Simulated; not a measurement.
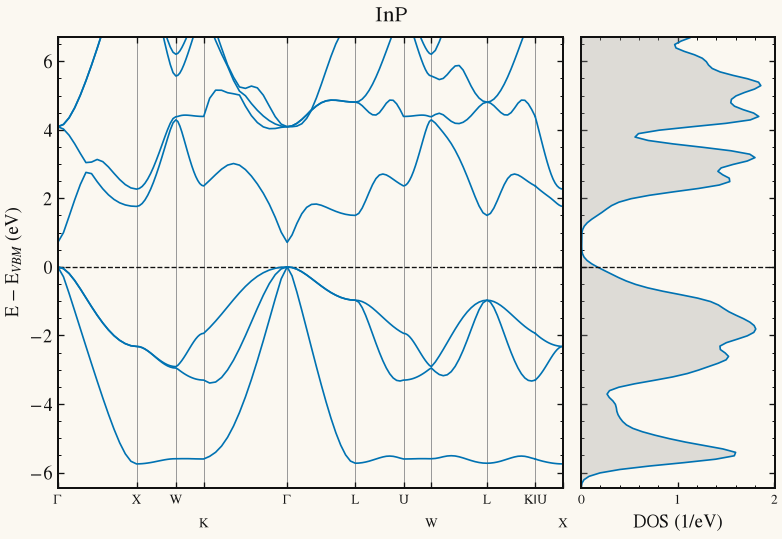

Band structure and density of states. Energies are counted from the top of the valence band. The DOS curve is built from the levels of the k mesh with Gaussians 0.55 eV wide, which also blur the band edges; ripples of that width can come from the mesh.

Question: What lattice type does the k path imply?

Answer: A face-centred cubic lattice: the path Γ–X–W–K–Γ–L–U–W–L–K|U–X runs through the special points of its Brillouin zone.

Structure: zincblende InP, space group F-43m, 2 atoms in the primitive cell; cubic a = 5.861 Å.

PBE, built-in PAW, no spin polarisation, no spin-orbit coupling, 8×8×8 k mesh, 420 eV cutoff, Fermi-Dirac smearing of 0.05 eV.

Question: Read off the fundamental gap and say whether it is direct.

Answer: The material is gapped. The gap along this path is 0.72 eV and direct: both edges lie at Γ.

Question: What are the direct gaps at K, U and X?

Answer: The direct gaps are 4.30 eV at K, 4.30 eV at U and 4.08 eV at X.

Question: How much do the top valence band and the lowest conduction band disperse along the path?

Answer: The top valence band spans 2.9 eV and the lowest conduction band 3.6 eV.

Spin-orbit coupling is left out, which matters for In. LDA, GGA and most meta-GGA functionals understate gaps. The cell is at 3 GPa in this functional.

The PBE band structure behind this (2 atoms in its input) took 3.4 s on 2 threads of Arm Neoverse V2, with a peak memory of 0.31 GiB. The command was `dft run input.yaml --threads 2 --pin off --max-ram 5632MiB --backend cpu --events-out ev --progress --plain --runs-dir out`. The host was shared, so the time is rough. The program was a development build.
